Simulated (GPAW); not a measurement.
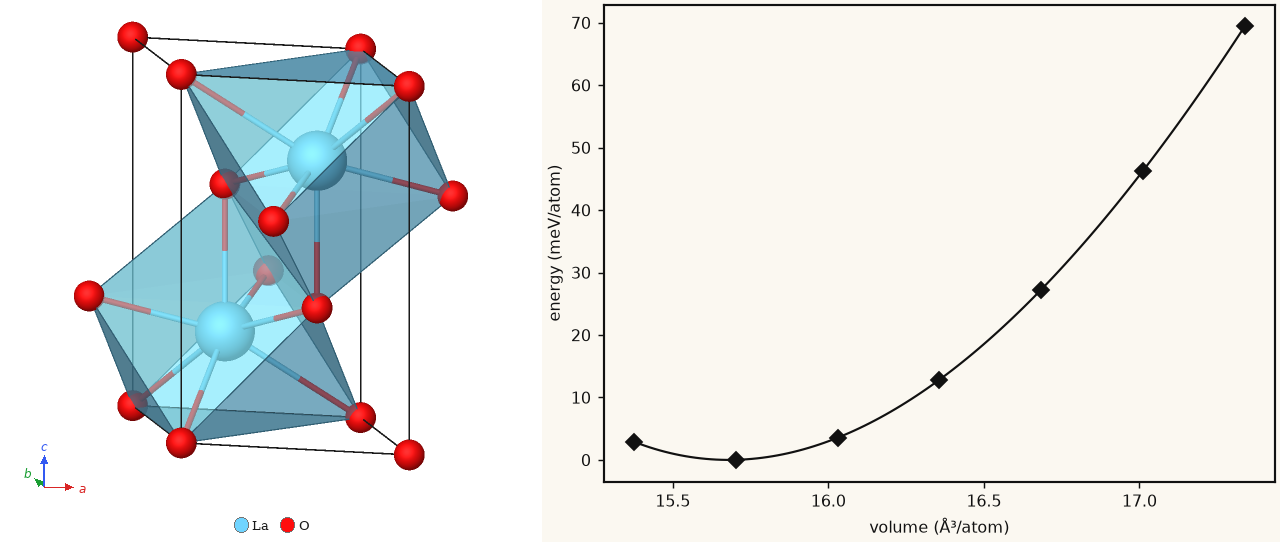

Plotted: energy against volume for La₂O₃, space group P-3m1 (No. 164). The conventional cell is drawn beside the plot.

Structure:
```
CELL_PARAMETERS angstrom
3.93078 0.00000 0.00000
-1.96539 3.40415 0.00000
0.00000 0.00000 6.11195
ATOMIC_POSITIONS crystal
La 0.33333 0.66667 0.24624
La 0.66667 0.33333 0.75376
O 0.00000 0.00000 0.00000
O 0.33333 0.66667 0.64589
O 0.66667 0.33333 0.35411
```

Method: PAW DFT in plane waves, on a grid or in atomic orbitals, no spin polarisation; energies at scaled volumes of the given cell, shape and fractions fixed, counted from the fit's minimum, third-order Birch-Murnaghan fit (GPAW 26.7.0). Level: LDA.

- k mesh: 5×5×3
- occupations: Fermi–Dirac
- smearing width: 0.05 eV
- potentials: GPAW PAW data sets (gpaw data 1.2.1)
- wave cutoff: 800 eV
- program settings: basis pw

This calculation gives: equilibrium volume 15.68 Å³/atom and bulk modulus 152 GPa.

Now the level changes from LDA to r2SCAN. What happens?

The equilibrium volume rises from 15.68 to 16.48 Å³/atom (+5.1 %) and the bulk modulus falls from 152 to 139 GPa (−8.6 %).

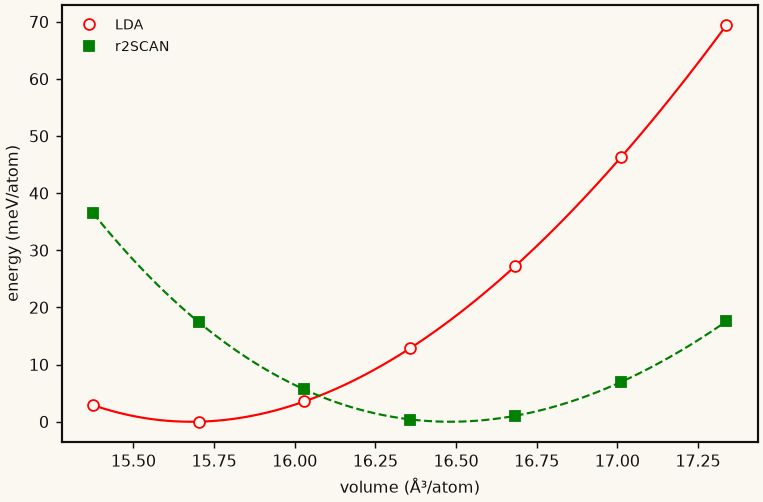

The two results together.

For LDA, limits of the calculation: compensation charges of f shells cut short; the atomic fractions, and in a volume scan the shape, are frozen while scaling, which makes layered, chain and framework solids too stiff.

For r2SCAN, limits of the calculation: compensation charges of f shells cut short; the atomic fractions, and in a volume scan the shape, are frozen while scaling, which makes layered, chain and framework solids too stiff.

V0 and the bulk modulus come from third-order Birch–Murnaghan fits.

Wall times with 5 atoms in the input: r2SCAN equation of state, 6.1 min on 4 MPI ranks of Arm Neoverse V1; LDA equation of state, 6.5 min on one thread of Intel Xeon Platinum 8488C (Sapphire Rapids). This isn't a like-for-like benchmark. The hosts were shared with other jobs, which can slow a run.
